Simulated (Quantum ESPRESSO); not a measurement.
Relaxation of cell and atoms of TiO

- system: TiO (P-6m2, 2 atoms in the cell)
- method: Kohn-Sham DFT of a periodic cell, PBEsol with D4, GBRV 1.5 PBEsol, no spin polarisation (Quantum ESPRESSO 7.5)

The structure derives from an entry of the Crystallography Open Database.

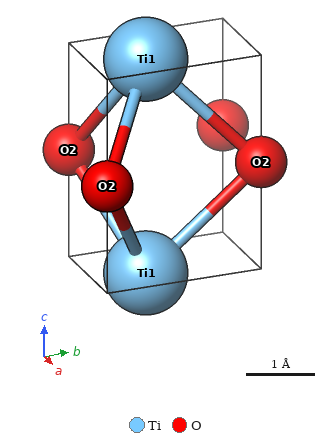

Fig. 1: The input geometry (ball-and-stick view of the cell of the calculation, seen slightly off an axis; atoms are numbered from 1 in the order of the input). An atom can appear more than once, as a periodic image.

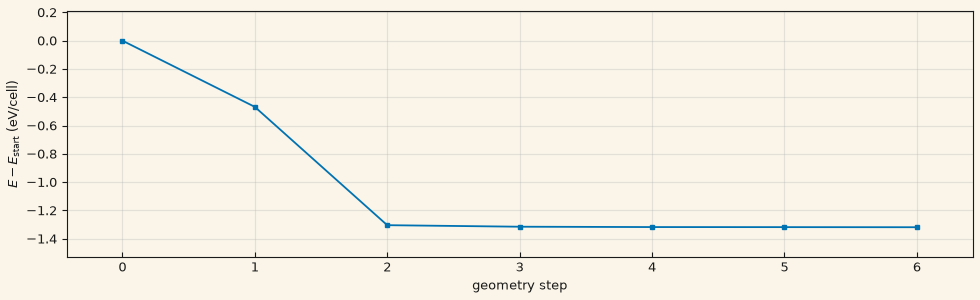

Fig. 2: Progress of the relaxation, step by step (steps are counted from 0).

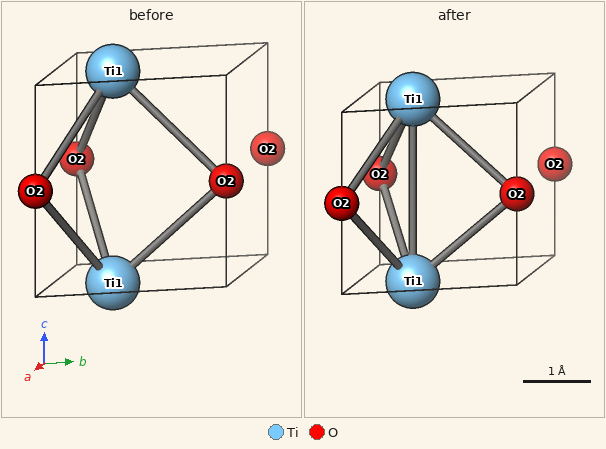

Fig. 3: Before (left) and after (right) the relaxation, at one scale (ball-and-stick view of the cell of the calculation, seen slightly off an axis). The atoms keep their places relative to the cell (all moves are under 0.005 Å). The volume changes by −27.6 %, with a = b 3.031 → 2.781 Å (−8.2 %), c 3.238 → 2.786 Å (−13.9 %). Among the contacts that change: Ti1–Ti1 3.238 → 2.786 Å, Ti1–O2 2.384 → 2.126 Å. Among the angles that change: Ti1–O2–Ti1 85.5° → 81.9°, Ti1–O2–Ti1 78.9° → 81.7°. The space group stays P-6m2 (No. 187). Over 6 geometry steps the energy falls by 1.319 eV per cell of the calculation. All forces vanish by symmetry, so only the cell relaxes. (Atoms are counted from 1 in the order of the input.)

The input and output of the run follow.

## Input file
```python
import numpy as np
from ase.calculators.espresso import Espresso, EspressoProfile
from ase.io import read

atoms = read('POSCAR')

input_data = {
    'control': {'calculation': 'scf', 'prefix': 'pwscf', 'outdir': './tmp', 'tprnfor': True, 'tstress': True, 'disk_io': 'low'},
    'system': {'ecutwfc': 45.0, 'ecutrho': 360.0, 'nbnd': 15, 'occupations': 'smearing', 'smearing': 'fd', 'degauss': 0.00367493},
    'electrons': {'conv_thr': 4e-10, 'electron_maxstep': 120, 'mixing_beta': 0.5},
}
pseudopotentials = {'Ti': 'ti_pbesol_v1.4.uspp.F.UPF', 'O': 'o_pbesol_v1.2.uspp.F.UPF'}
profile = EspressoProfile(command='mpirun -n 2 pw.x -nk 2', pseudo_dir='pseudo')
dft = Espresso(profile=profile, input_data=input_data, pseudopotentials=pseudopotentials, kpts=(10, 10, 8), koffset=(0, 0, 0))
from ase.calculators.mixing import SumCalculator
from dftd4.ase import DFTD4
d4 = DFTD4(method='pbesol')
atoms.calc = SumCalculator([dft, d4])

from ase.optimize import BFGS
from ase.filters import FrechetCellFilter
done = BFGS(FrechetCellFilter(atoms), trajectory='opt.traj').run(fmax=0.02, steps=30)
print('converged', done)
print('cell (A)', np.round(atoms.cell.cellpar(), 5))
print(f'energy {atoms.get_potential_energy():.8f} eV')
print('forces (eV/A)')
print(np.round(atoms.get_forces(), 6))
print('stress (eV/A^3, Voigt)')
print(np.round(atoms.get_stress(), 8))
print(f'Fermi level {dft.get_fermi_level():.4f} eV')
print(f'D4 part {d4.get_potential_energy(atoms):.8f} eV')
atoms.write('final.traj')
```

## File POSCAR
```
TiO
1.0
    3.0310000000      0.0000000000      0.0000000000
   -1.5155000000      2.6249229989      0.0000000000
    0.0000000000      0.0000000000      3.2377000000
Ti O
1 1
Direct
    0.6666666667      0.3333333333      0.0000000000
    0.0000000000      0.0000000000      0.5000000000
```

Command:
```bash
OMP_NUM_THREADS=1 python run.py
```

## Log
```
Step          Energy          fmax
BFGS:    0    -2061.752434        4.421570
BFGS:    1    -2062.220516        3.786836
BFGS:    2    -2063.056674        0.691418
BFGS:    3    -2063.067500        0.253109
BFGS:    4    -2063.069976        0.111024
BFGS:    5    -2063.070431        0.102499
BFGS:    6    -2063.071141        0.017883
converged True
cell (A) [  2.78098   2.78098   2.78639  90.       90.      120.00001]
energy -2063.07114076 eV
forces (eV/A)
[[ 0. -0. -0.]
 [-0.  0.  0.]]
stress (eV/A^3, Voigt)
[6.18770e-04 6.19560e-04 1.91652e-03 0.00000e+00 0.00000e+00 6.80000e-07]
Fermi level 17.7056 eV
D4 part -0.29518394 eV
```

## Key numbers

```csv
quantity,value
outcome,converged
space group (tolerance 0.01 Å),P-6m2 (187)
electrons treated,18
free energy,−2063.0713 eV
dispersion energy,−0.2952 eV
Fermi energy,17.706 eV
gap on the k-point mesh,none (metallic)
pressure,−0.17 GPa
final volume,18.66 Å³
largest force (length of the vector) at the end,under 0.001 eV/Å
final cell,"a = 2.781 Å, b = 2.781 Å, c = 2.786 Å, α = 90.00°, β = 90.00°, γ = 120.00°"
hardware,"2 threads of Intel Xeon @ 2.90GHz (Ice Lake), 176 GiB of memory available, shared host"
wall time,95 s (CPU time 2.6 min)
peak memory,0.18 GiB
```

Further notes kept with the run: negative rho.
